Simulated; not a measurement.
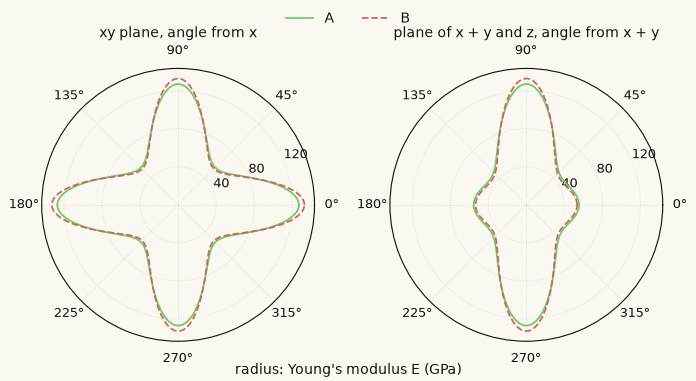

The figure compares two calculations of the directional Young's modulus. The first is for SnTe, space group Fm-3m (No. 225).

Starting cell:
```yaml
crystal:
  lattice:
    - [0.00000, 3.15085, 3.15085]
    - [3.15085, 0.00000, 3.15085]
    - [3.15085, 3.15085, 0.00000]
  atoms:
    - { symbol: Te, position: [0.50000, 0.50000, 0.50000] }
    - { symbol: Sn, position: [0.00000, 0.00000, 0.00000] }
```

How it was computed, with an electronic-structure code: plane-wave DFT, no spin polarisation; elastic constants in Voigt order on the axes of the given cell. Level: LDA.

```json
{"setting": "k mesh", "value": "5×5×5"}
{"setting": "occupations", "value": "fixed"}
{"setting": "potentials", "value": "built-in PAW"}
{"setting": "wave cutoff", "value": "420 eV"}
{"setting": "density cutoff", "value": "1680 eV"}
{"setting": "program settings", "value": "xc grid level 1"}
```

In the second, the level changes from LDA to PBEsol, on the same cell.

Which of A and B is the second calculation, and what did the change do?

B. The bulk modulus rises from 42.5 to 44.4 GPa (+4.5 %), the shear modulus hardly changes (30.4 and 30.2 GPa), the least Young's modulus over all directions falls from 46.6 to 44.5 GPa (−4.5 %) and the largest rises from 127.0 to 132.8 GPa (+4.6 %).

Wall-clock times with 2 atoms in the input: PBEsol elastic-constant run, 2.5 s on 2 threads of Intel Xeon 6975P-C (Granite Rapids); LDA elastic-constant run, 3.1 s on 2 threads of Intel Xeon Platinum 8488C (Sapphire Rapids). Each time covers all that its run computed. The hosts were shared with other jobs. The program was a development build.
